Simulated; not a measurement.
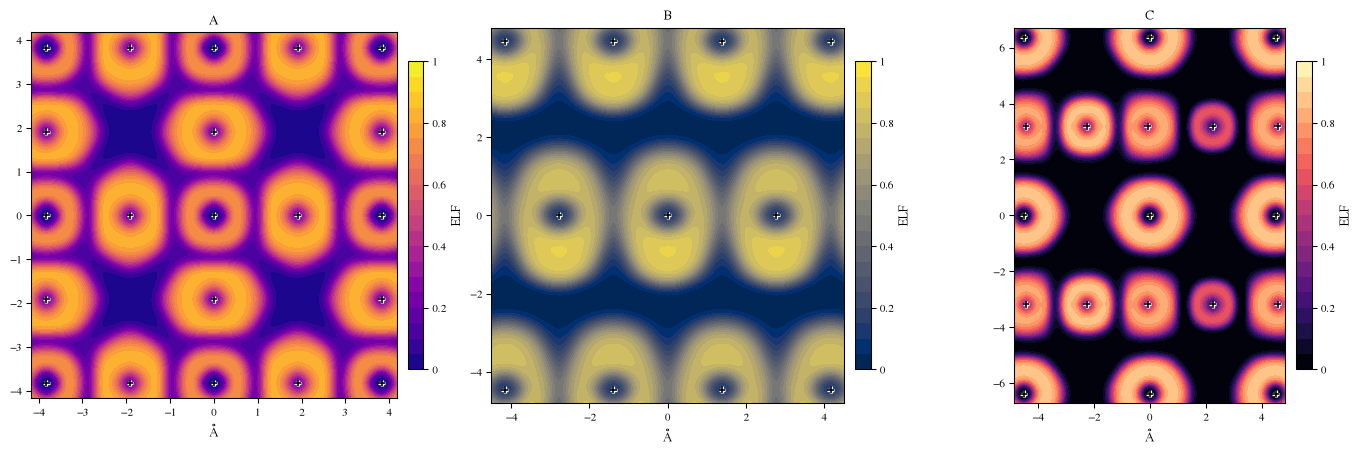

The ELF of 3 systems, each on a plane through atoms (crosses mark nuclei in the plane).

Computed with DFT PBE, scalar-relativistic, plane waves, PAW.

System 1: WO$_{3}$, the (010) plane of the conventional cell. Space group Pm-3m; a structure from a database of computed crystals, not necessarily the ambient phase.

```xyz
4
Lattice="3.8261 0.0000 0.0000 0.0000 3.8261 0.0000 0.0000 0.0000 3.8261" Properties=species:S:1:pos:R:3 pbc="T T T"
W     0.0000    0.0000    0.0000
O     0.0000    0.0000    1.9131
O     0.0000    1.9131    0.0000
O     1.9131    0.0000    0.0000
```

System 2: Rb$_{2}$NaYF$_{6}$, the (011) plane of the conventional cell. Space group Fm-3m.

System 3: Se, the (011) plane of the calculation cell. Space group Cmcm; a structure from a database of computed crystals, not necessarily the ambient phase.

```yaml
crystal:
  lattice:
    - [-2.77858, 0.00000, 0.00000]
    - [-1.38929, 4.45453, -4.71671]
    - [-1.38929, -4.45453, -4.71671]
  atoms:
    - { symbol: Se, position: [0.12500, 0.93167, 0.81833] }
    - { symbol: Se, position: [0.62500, 0.43167, 0.31833] }
    - { symbol: Se, position: [0.37500, 0.56833, 0.68167] }
    - { symbol: Se, position: [0.87500, 0.06833, 0.18167] }
```

> Match each panel to its system.

Panel A is system 1, WO$_{3}$: the plane holds W and O. W–O (1.91 Å): the ELF peaks at about 0.80 in the valence shell of O, 0.6 Å from its nucleus, and drops to about 0.25 between the two atoms. Panel B is system 3, Se: the plane holds Se. Se–Se (2.78 Å): the ELF is about 0.45 at the midpoint. Panel C is system 2, Rb$_{2}$NaYF$_{6}$: the plane holds Rb, Na, Y and F. Y–F (2.18 Å): the ELF peaks at about 0.80 in the valence shell of F, 0.6 Å from its nucleus, and drops to about 0.15 between the two atoms: an ionic contact with no shared pair.

Wall time of the runs: PBE cell relaxation (2 runs, 4 to 10 atoms), 14 to 37 s each on 1 to 2 threads; PBE single point (4 atoms), 83 s on one thread. They ran on Arm Neoverse V1 or Arm Neoverse V2. Launch command of the longest: `dft run input.yaml --threads 1 --pin off --max-ram 2560MiB --backend cpu --events-out ev --progress --plain --runs-dir out`. The times give a sense of scale, and aren't a controlled comparison. The hosts were shared, so the times are rough. The program was a development build.
